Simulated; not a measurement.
**Two runs on CoSi2**

System: CoSi2 (3 atoms in the cell).
Method of run A: DFT LDA, scalar-relativistic, plane waves, PAW, no spin polarisation.

The structure derives from a Materials Project entry. Text and figures count atoms from 1; the logs count them from 0 in places.

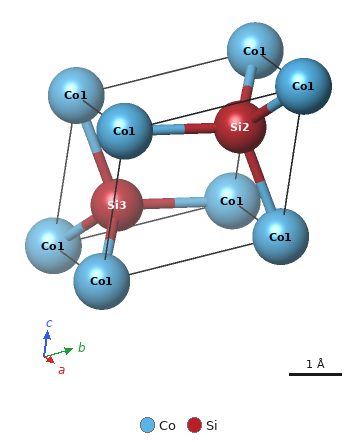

Figure 1. The structure as given in the input (ball-and-stick view of the reduced cell, seen slightly off an axis; atoms are numbered from 1 in the order of the input). Near neighbours in the crystal (not all of them lie inside the picture): Co has 8 Si at 2.28 to 2.32 Å; Si has 4 Co at 2.28 to 2.32 Å.

**Input file, run A**
```yaml
crystal:
  lattice:
    - [3.8197405038, 5.4912e-06, 0.0085240613]
    - [-1.9098654964, 3.3079950578, -0.0085240613]
    - [-1.9032660756, 1.0988511811, 2.9867824731]
  atoms:
    - { symbol: Co, position: [0.0, 0.0, 0.0] }
    - { symbol: Si, position: [0.7453910101, 0.2546089899, 0.2386380629] }
    - { symbol: Si, position: [0.2546089899, 0.7453910101, 0.7613619371] }
basis:
  ecutwfc: 420
kpoints:
  mp_grid: { grid: [9, 9, 12] }
hamiltonian:
  xc: lda
scf:
  occupations: { method: gaussian, width: 0.1 }
output:
  forces: true
  stress: true
  eigenvalues: true
```

Launched with:
```bash
dft run input.yaml --threads 4 --pin off --max-ram 8192MiB --backend cpu --events-out ev --progress --plain --runs-dir out
```

Hardware: 4 threads of Intel Xeon @ 2.50GHz (Skylake/Cascade Lake), 32 GiB of memory available, shared host.

**Output, shortened to warnings, some set-up lines, iterations and results (run A)**
```
Basis set: ecut = 420 eV, 731 PW (Γ)
Symmetry: 4 space group operations
k-points: 275 of 972
Initial density: superposition of atomic densities (neutral atoms: chi_scale 0, normalization atom), corrected by the library's trained network
[...]
SCF iter   1: F=—  HF=-6281.875278 eV  |F-HF|=—  |Δ(HF+E_count)|=         —  Δρ=9.20e-3  dr2=1.53e-2  ethr=1.77e-3  ⟨swp⟩=5.1  Hψ=24252  notcnv=0
SCF iter   2: F=—  HF=-6281.873558 eV  |F-HF|=—  |Δ(HF+E_count)|=   1.72e-3  Δρ=3.69e-3  dr2=2.64e-3  ethr=6.13e-5  ⟨swp⟩=1.2  Hψ=7015  notcnv=0
SCF iter   3: F=—  HF=-6281.873260 eV  |F-HF|=—  |Δ(HF+E_count)|=   2.98e-4  Δρ=8.65e-4  dr2=2.09e-4  ethr=1.06e-5  ⟨swp⟩=1.3  Hψ=5429  notcnv=0
SCF iter   4: F=—  HF=-6281.873256 eV  |F-HF|=—  |Δ(HF+E_count)|=   4.33e-6  Δρ=1.45e-4  dr2=8.55e-6  ethr=8.34e-7  ⟨swp⟩=2.3  Hψ=6946  notcnv=0
SCF iter   5: F=—  HF=-6281.873256 eV  |F-HF|=—  |Δ(HF+E_count)|=   7.73e-7  Δρ=4.32e-5  dr2=1.15e-6  ethr=3.42e-8  ⟨swp⟩=2.8  Hψ=7102  notcnv=0
SCF iter   6: F=—  HF=-6281.873256 eV  |F-HF|=—  |Δ(HF+E_count)|=   4.41e-8  Δρ=4.54e-5  dr2=6.16e-7  ethr=4.60e-9  ⟨swp⟩=2.9  Hψ=8122  notcnv=0
SCF iter   7: F=—  HF=-6281.873256 eV  |F-HF|=—  |Δ(HF+E_count)|=   7.40e-8  Δρ=2.33e-5  dr2=1.21e-7  ethr=2.46e-9  ⟨swp⟩=2.3  Hψ=6442  notcnv=0
SCF iter   8: F=-6281.873256 eV  HF=-6281.873256 eV  |F-HF|=1.62e-8  |Δ(HF+E_count)|=   5.84e-9  Δρ=9.45e-6  dr2=2.01e-8  ethr=4.00e-10  ⟨swp⟩=4.4  Hψ=14048  notcnv=0
SCF 1 converged in 8 iterations: F = -6281.873256 eV  dr2 = 2.01e-8
SCF converged after 8 iterations
Free energy (F): -6281.873256 eV
Harris-Foulkes:  -6281.873256 eV  (|F-HF|=1.62e-8)
Internal energy: -6281.867030 eV  (E = F + TS)
E sigma→0 (E₀):  -6281.870143 eV
Entropy (-TS):   -0.006226 eV (-2.075 meV/atom)
Fermi energy:    12.856173 eV
--- Per-component energies (eV) ---
  E_band       = -281.576656
  E_kinetic    = 549.366672
  E_local      = -4087.769946  (includes V_loc(G=0)·N_el)
  E_nonlocal   = 509.714154
  E_hartree    = 1775.995990
  E_xc         = -272.671173
  E_vxc        = -306.153938  (∫ρ·V_xc dr)
  E_paw        = -2426.289714  (= ΣΔE_a)
  E_vpaw       = -498.714258  (= ΣTr[D̂ρ^β])
  E_aug_tail   = 0.000056  (compensation charges beyond the density's cutoff)
  E_ewald      = -2330.799981
  E_core_change = 0.586912  (= ΣΔE_core)
  E_smearing   = -0.006226  (= −TS)
  E_closure    = -0.000000  (closes the sum)
  Σ components = -6281.873256   (vs F -6281.873256, Δ=0.00e0)
--- Forces (eV/Å), atoms counted from 1 ---
  atom   1  Co     0.00000000     0.00000000     0.00000000
  atom   2  Si     0.00739354    -0.00426866     0.00173090
  atom   3  Si    -0.00739354     0.00426866    -0.00173090
  max |Σ_I F_I| component: 2.17e-19 eV/Å
--- Stress (GPa, compression-positive) ---
       -8.584753       0.049992       0.004050
        0.049992      -8.527027      -0.002338
        0.004049      -0.002338      -0.023769
  P = ⅓ Tr σ = -5.7118 GPa (-57.118 kbar)
```

For run B the input was changed thus:
```diff
+  initial_density: { chi_scale: 0.1 }
```

Predict how the results change.

Both reach the same energy, so the change doesn't alter the result. The SCF takes 9 iterations against 8. The two runs start from different initial densities, which also moves the count.

**Output, shortened to warnings, some set-up lines, iterations and results (run B)**
```
Basis set: ecut = 420 eV, 731 PW (Γ)
Symmetry: 4 space group operations
k-points: 275 of 972
Initial density: superposition of atomic densities (chi_scale 0.1, normalization cell, long waves kept (reshape's long-wave potential 0.00 eV rms))
[...]
SCF iter   1: F=—  HF=-6283.272014 eV  |F-HF|=—  |Δ(HF+E_count)|=         —  Δρ=1.34e-1  dr2=8.21e0  ethr=3.10e-3  ⟨swp⟩=5.3  Hψ=23776  notcnv=0
SCF iter   2: F=—  HF=-6282.387204 eV  |F-HF|=—  |Δ(HF+E_count)|=   8.85e-1  Δρ=5.39e-2  dr2=1.96e0  ethr=3.10e-3  ⟨swp⟩=2.1  Hψ=9046  notcnv=0  defer=86
SCF iter   3: F=—  HF=-6281.913486 eV  |F-HF|=—  |Δ(HF+E_count)|=   4.74e-1  Δρ=2.15e-2  dr2=2.53e-1  ethr=3.10e-3  ⟨swp⟩=2.2  Hψ=8237  notcnv=0  defer=84
SCF iter   4: F=—  HF=-6281.876633 eV  |F-HF|=—  |Δ(HF+E_count)|=   3.69e-2  Δρ=1.11e-2  dr2=3.49e-2  ethr=1.01e-3  ⟨swp⟩=2.0  Hψ=7948  notcnv=0  defer=83
SCF iter   5: F=—  HF=-6281.874310 eV  |F-HF|=—  |Δ(HF+E_count)|=   2.32e-3  Δρ=4.12e-3  dr2=7.18e-3  ethr=1.40e-4  ⟨swp⟩=1.4  Hψ=5088  notcnv=0  defer=82
SCF iter   6: F=—  HF=-6281.873417 eV  |F-HF|=—  |Δ(HF+E_count)|=   8.94e-4  Δρ=1.27e-3  dr2=8.70e-4  ethr=2.87e-5  ⟨swp⟩=1.0  Hψ=4608  notcnv=0  defer=82
SCF iter   7: F=—  HF=-6281.873261 eV  |F-HF|=—  |Δ(HF+E_count)|=   1.56e-4  Δρ=1.59e-4  dr2=1.61e-5  ethr=3.48e-6  ⟨swp⟩=1.4  Hψ=5077  notcnv=0  defer=82
SCF iter   8: F=—  HF=-6281.873256 eV  |F-HF|=—  |Δ(HF+E_count)|=   4.18e-6  Δρ=2.96e-5  dr2=4.23e-7  ethr=6.43e-8  ⟨swp⟩=2.4  Hψ=6371  notcnv=0  defer=82
SCF iter   9: F=-6281.873256 eV  HF=-6281.873256 eV  |F-HF|=1.85e-8  |Δ(HF+E_count)|=   1.00e-7  Δρ=9.51e-6  dr2=2.51e-8  ethr=4.00e-10  ⟨swp⟩=6.6  Hψ=22443  notcnv=0
SCF 1 converged in 9 iterations: F = -6281.873256 eV  dr2 = 2.51e-8
SCF converged after 9 iterations
Free energy (F): -6281.873256 eV
Harris-Foulkes:  -6281.873256 eV  (|F-HF|=1.85e-8)
Internal energy: -6281.867030 eV  (E = F + TS)
E sigma→0 (E₀):  -6281.870143 eV
Entropy (-TS):   -0.006226 eV (-2.075 meV/atom)
Fermi energy:    12.856146 eV
--- Per-component energies (eV) ---
  E_band       = -281.577197
  E_kinetic    = 549.366921
  E_local      = -4087.769998  (includes V_loc(G=0)·N_el)
  E_nonlocal   = 509.714524
  E_hartree    = 1775.995863
  E_xc         = -272.671263
  E_vxc        = -306.154043  (∫ρ·V_xc dr)
  E_paw        = -2426.290064  (= ΣΔE_a)
  E_vpaw       = -498.714051  (= ΣTr[D̂ρ^β])
  E_aug_tail   = 0.000056  (compensation charges beyond the density's cutoff)
  E_ewald      = -2330.799981
  E_core_change = 0.586912  (= ΣΔE_core)
  E_smearing   = -0.006226  (= −TS)
  E_closure    = 0.000000  (closes the sum)
  Σ components = -6281.873256   (vs F -6281.873256, Δ=0.00e0)
--- Forces (eV/Å), atoms counted from 1 ---
  atom   1  Co    -0.00000000     0.00000000     0.00000000
  atom   2  Si     0.00739124    -0.00426733     0.00172795
  atom   3  Si    -0.00739124     0.00426733    -0.00172795
  max |Σ_I F_I| component: 0.00e0 eV/Å
--- Stress (GPa, compression-positive) ---
       -8.584905       0.050020       0.004027
        0.050020      -8.527147      -0.002325
        0.004028      -0.002325      -0.023851
  P = ⅓ Tr σ = -5.7120 GPa (-57.120 kbar)
```

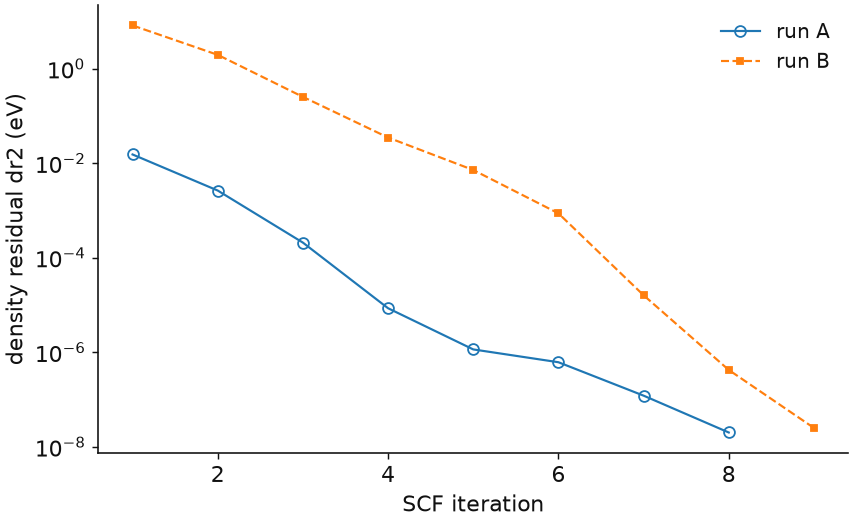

Figure 2. Convergence of the two runs: density residual dr2 against the SCF iteration. Run A takes 8 iterations in all, and run B takes 9.

**The two runs side by side**

```tsv
quantity	run A	run B
outcome	converged	converged
free energy per atom (eV)	−2093.9578	−2093.9578
energy per atom, smearing taken to zero (eV)	−2093.9567	−2093.9567
gap on the mesh (eV)	0.00	0.00
pressure (GPa)	−5.71	−5.71
largest force (eV/Å)	0.009	0.009
SCF iterations	8	9
irreducible k-points	275	275
plane waves at Γ	731	731
wall time (shared host)	2.6 s	3 s
```

For both runs: The run has no spin polarisation, so a magnetic state may lie lower.
